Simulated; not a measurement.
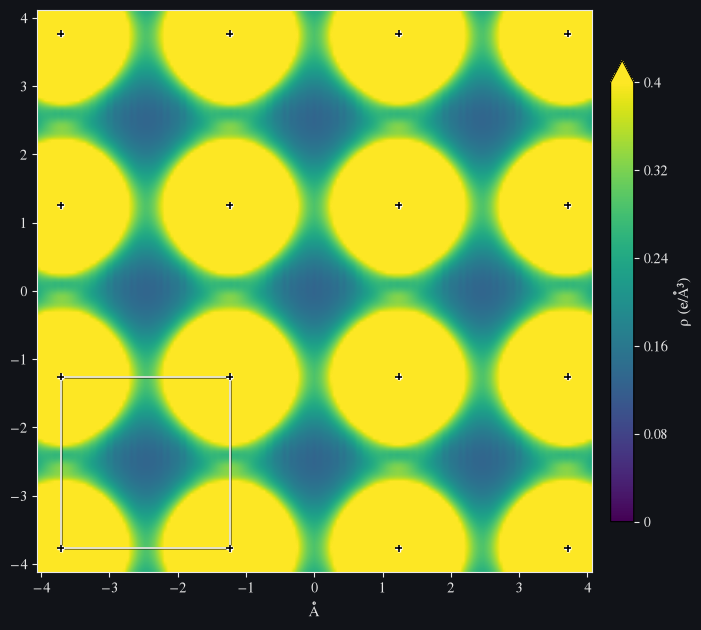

The valence electron density on a plane through atoms (crosses mark nuclei in the plane).

The calculation used DFT PBE, scalar-relativistic, plane waves, PAW.

Candidates:
A. Cu, a = 8.06 Å, b = 2.48 Å, c = 2.51 Å, α = 90.00°, β = 90.00°, γ = 90.00°. Space group C2/m; a point of a scan over the structure, not its minimum; a structure from a database of computed crystals, not necessarily the ambient phase; not relaxed (largest force 0.4 eV/Å); computed without spin polarisation; PAW files of the earlier set (soft_1).
B. BN, a = 2.76 Å, b = 4.42 Å, c = 4.98 Å, α = 90.00°, β = 117.73°, γ = 90.00°. Space group P2₁/c; a point of a scan over the structure, not its minimum; a structure from a database of computed crystals, not necessarily the ambient phase; changed on purpose from its base cell (engineering shear strain xz -0.1050, normal strain along z +0.0825); not relaxed (largest force 0.3 eV/Å); computed pressure about −22 GPa in this cell; PAW files of the earlier set (soft_1).

> Which candidate gave the map?

Candidate A: Cu on the (100) plane of the conventional cell, which holds Cu. Cu–Cu (2.48 Å): ρ is about 0.29 e/Å³ halfway.

Run times: of two timed runs behind this (PBE single point; inputs of 2 to 8 atoms), the shorter took 18 s of wall time and the longer 79 s, on 2 threads of Arm Neoverse N1. Launch command: `dft run input.yaml --threads 2 --pin off --max-ram 4096MiB --backend cpu --events-out ev --progress --plain --runs-dir out`. The hosts were shared, so the times are rough. The program was a development build.
